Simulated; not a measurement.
**CaC2: density, localisation and related maps**

Input

```
crystal:
  lattice:
    - [-2.0013943019, 2.0013943019, 3.2214442684]
    - [2.0013943019, -2.0013943019, 3.2214442684]
    - [2.0013943019, 2.0013943019, -3.2214442684]
  atoms:
    - { symbol: Ca, position: [0.0, 0.0, 0.0] }
    - { symbol: C, position: [0.5979128859, 0.5979128859, 0.0] }
    - { symbol: C, position: [0.4020871141, 0.4020871141, 0.0] }
basis:
  ecutwfc: 520.0
kpoints:
  mp_grid: { grid: [12, 12, 12] }
hamiltonian:
  xc: r2scan
scf:
  occupations: { method: gaussian, width: 0.05 }
output:
  forces: true
  stress: true
  eigenvalues: true
  write_density: true
  write_potential: true
  elf: true
  volumetric_format: npy
```

Run with:

```sh
dft run input.yaml --threads 1 --pin off --max-ram 2048MiB --backend cpu --events-out ev --progress --plain --runs-dir out
```

Below, planes, directions and counts refer to the conventional cell (a = 4.00 Å, b = 4.00 Å, c = 6.44 Å, α = 90.00°, β = 90.00°, γ = 90.00°).

Space group I4/mmm; a cell that goes back to a database of computed crystals (as listed there, or changed since), not necessarily the ambient phase; not relaxed (largest force 0.6 eV/Å); computed pressure about −4 GPa in this cell.

Level of theory: DFT r2SCAN, scalar-relativistic, plane waves, PAW.

Core electrons are frozen (PAW), and the valence fields are smoothed inside the atomic spheres.

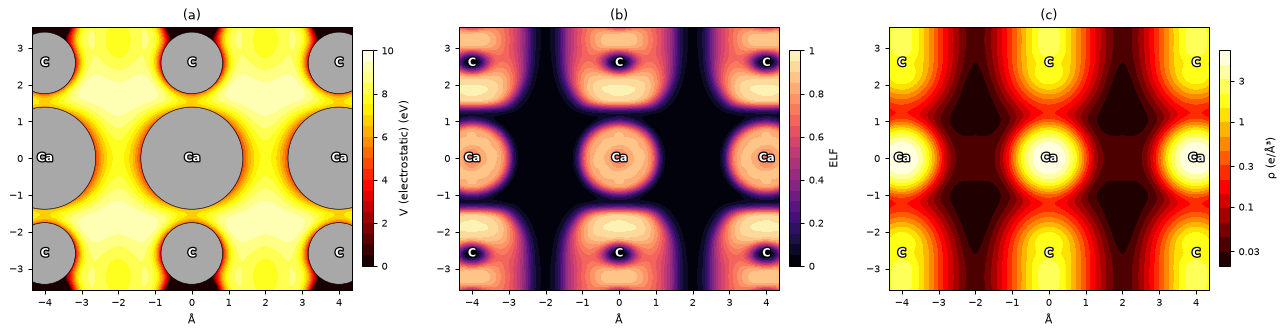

Figure 1. (a) electrostatic potential energy of an electron; (b) electron localisation function; (c) valence charge density (pseudo) on the (010) plane of the conventional cell. Grey discs cover the atomic cores in the potential map.

Read the bonding off the picture.

Answer.
- The plane passes through Ca and C nuclei.
- Ca–C (2.59 Å): ρ at the midpoint is about 0.22 e/Å³; the ELF peaks at about 0.95 in the valence shell of C, 0.7 Å from its nucleus, and is about 0.20 at the midpoint (no localised pair shows between them).
- Between the atoms the lowest density in this plane is 0.02 e/Å³.
- The features right at Ca lie inside the PAW spheres, where the map follows smoothed inner orbitals and isn't to be read closely.
- Outside the cores the potential energy rises away from the atoms and is highest about 1.5 Å from the nearest atoms; its zero is arbitrary.

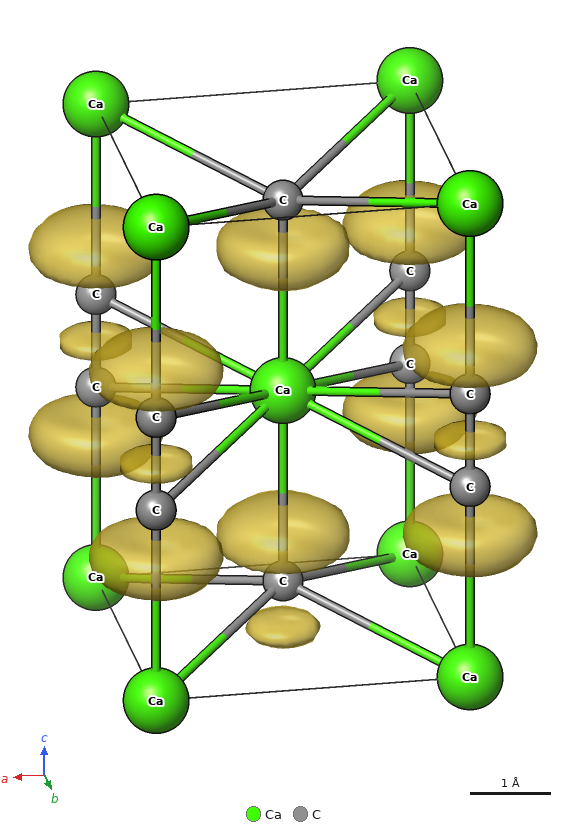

Figure 2. Isosurface of the electron localisation function at 0.85 (yellow), seen at an oblique angle. Core shells and regions of very low density are left out. Sticks mark near contacts.

What do the ELF domains correspond to?

Answer. At this value the surface marks out two regions between bonded C–C atoms (shared pairs) and four lobes of the valence shell of C pointing towards Ca, counted in one cell of 6 atoms. Any copies at cell faces, edges or corners count once. Profiles from the grid: C–C (1.26 Å): the ELF peaks at about 0.90 between the atoms.

Does the calculation give a band gap?

Answer. It is gapped, with a Kohn–Sham gap of 2.0 eV at the computed k-points (the band edges may lie off the mesh, which would make the gap smaller).

Cost: the r2SCAN single point behind this (3 atoms in its input) took 23 s on one thread of Arm Neoverse V1, with a peak memory of 0.53 GiB. The host was shared, so the time is rough. The program was a development build.
